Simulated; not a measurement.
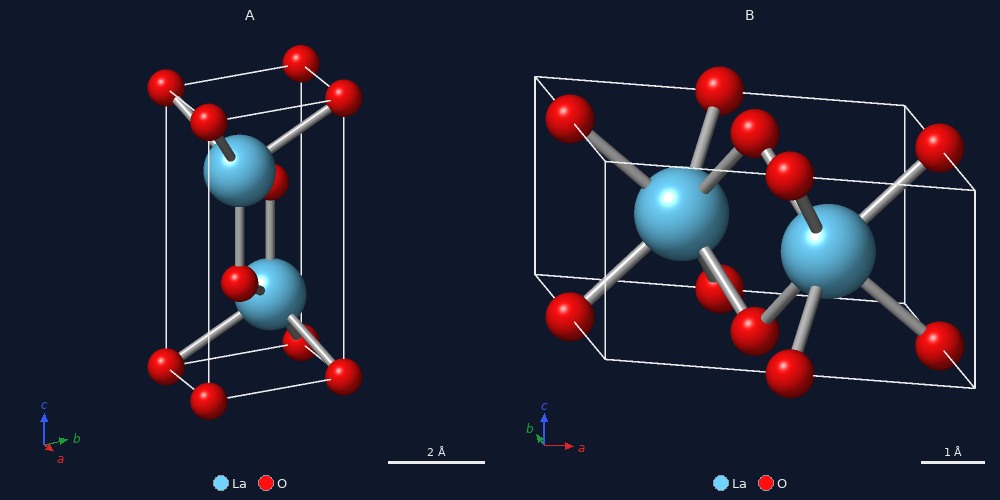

Two structures of La2O3, each relaxed (cell and atoms) at zero pressure; conventional cells in solid outline, small ones repeated, each panel with its own scale. Alike in all runs: unnamed code; functional LDA; potentials all-electron LAPW, scalar-relativistic; basis error allowed 0.002 eV/atom; occupations fermi-dirac, width 0.05 eV; no spin polarisation; no spin-orbit coupling.

**Give the type and space group of each panel.**

A: 5 atoms a cell on a primitive hexagonal lattice, P-3m1; B: 5 atoms a cell on a primitive hexagonal lattice, P6/mmm.

**Rank them by energy, lowest first.**

A, then B (+291 meV/atom), static energies at zero smearing.

**Collect the results in a table.**

| panel | space group | E − E(lowest) (meV/atom) | volume (Å³/atom) | gap (eV) |
| --- | --- | --- | --- | --- |
| A | P-3m1 | 0 | 15.5 | 3.74 |
| B | P6/mmm | 291 | 21.9 | 1.20 |

The starts are database entries or structure types tried for this composition, and the most stable form need not be among them. Gaps are the least found among the computed k-points; where the band edges lie elsewhere, the true gap is smaller, at times by an eV.

Caveat: semilocal functionals give gaps below the measured ones.

Timing: of two timed runs behind this (LDA cell relaxation; inputs of 5 atoms), the shorter needed 25 s of wall time and the longer 47 s, on 4 threads of AMD EPYC 7R43 (Zen 3). Launch command: `dft run input.yaml --threads 4 --pin off --max-ram 14336MiB --backend cpu --events-out ev --progress --plain --runs-dir out`. The hosts were shared, and the program was a development build.
